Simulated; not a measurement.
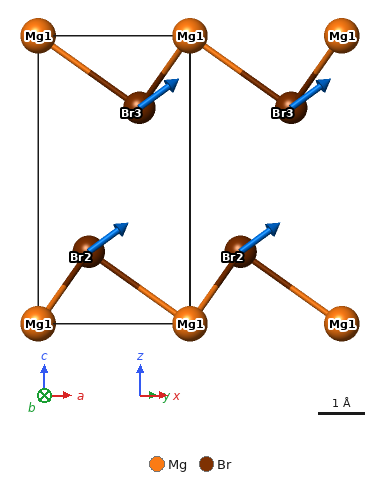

A scan of crystalline MgBr2 (P-3m1): the whole Br sublattice is shifted rigidly, along Cartesian [1 1 1], all else fixed. The picture shows the reference cell. The blue arrows give the direction of positive displacement. A ball-and-stick model of the cell of the calculation, repeated 2 × 1 × 1 with one cell outlined, seen along the b axis.

All numbers below come from DFT PBEsol, scalar-relativistic, plane waves, PAW. Set-up: plane-wave cutoff 420 eV; k-point mesh 6 × 6 × 4; occupations gaussian; smearing width 0.05 eV; no spin polarisation. Energies (free energies at the smearing named) are counted from the cell as listed in its source, which wasn't relaxed.

The input:
```yaml
crystal:
  lattice:
    - [3.8100013907, 0.0, 0.0]
    - [-1.9050006953, 3.2995579928, 0.0]
    - [0.0, 0.0, 6.26]
  atoms:
    - { symbol: Mg, position: [0.0, 0.0, 0.0] }
    - { symbol: Br, position: [0.3333333333, 0.6666666667, 0.25] }
    - { symbol: Br, position: [0.6666666667, 0.3333333333, 0.75] }
basis:
  ecutwfc: 420
kpoints:
  mp_grid: { grid: [6, 6, 4] }
hamiltonian:
  xc: pbesol
scf:
  occupations: { method: gaussian, width: 0.05 }
output:
  forces: true
  stress: true
  eigenvalues: true
  write_density: true
  write_potential: true
  elf: true
  volumetric_format: npy
```

Launched with:
```bash
dft run input.yaml --threads 1 --pin off --max-ram 2560MiB --backend cpu --events-out ev --progress --plain --runs-dir out
```

Question: Predict the energy profile (the displacement: −0.1000, −0.0750, −0.0500, −0.0250, 0.0000, 0.0125, 0.0250, 0.0375, 0.0500, 0.0625, 0.0750, 0.0875, 0.1000 Å).

Answer:
```
displacement (Å)  E − E(ref) (meV/cell)
         −0.1000                   20.2
         −0.0750                   11.3
         −0.0500                    5.0
         −0.0250                    1.3
          0.0000                    0.0
          0.0125                    0.3
          0.0250                    1.3
          0.0375                    2.8
          0.0500                    5.0
          0.0625                    7.9
          0.0750                   11.3
          0.0875                   15.4
          0.1000                   20.2
```

Points that are alike by symmetry were computed once.

The lowest computed point lies at the displacement 0.00 Å (0.0 meV/cell). A fit over the points gives a curvature at zero of about 4 eV/Å² per cell. The well is symmetric. At the highest point the shortest interatomic distance is 2.62 Å, against 2.70 Å in the reference. The distortion takes the space group from P-3m1 to P1.

Limits of the set-up: without a dispersion correction the spacing of layers or molecules that only dispersion holds together is unreliable.

Run times: 9 of the runs behind this (PBEsol single point; inputs of 3 atoms) needed 2.7 to 15 s of wall time each (median 10 s), on one thread of Arm Neoverse V1. The hosts were shared, so the times are rough. The program was a development build.
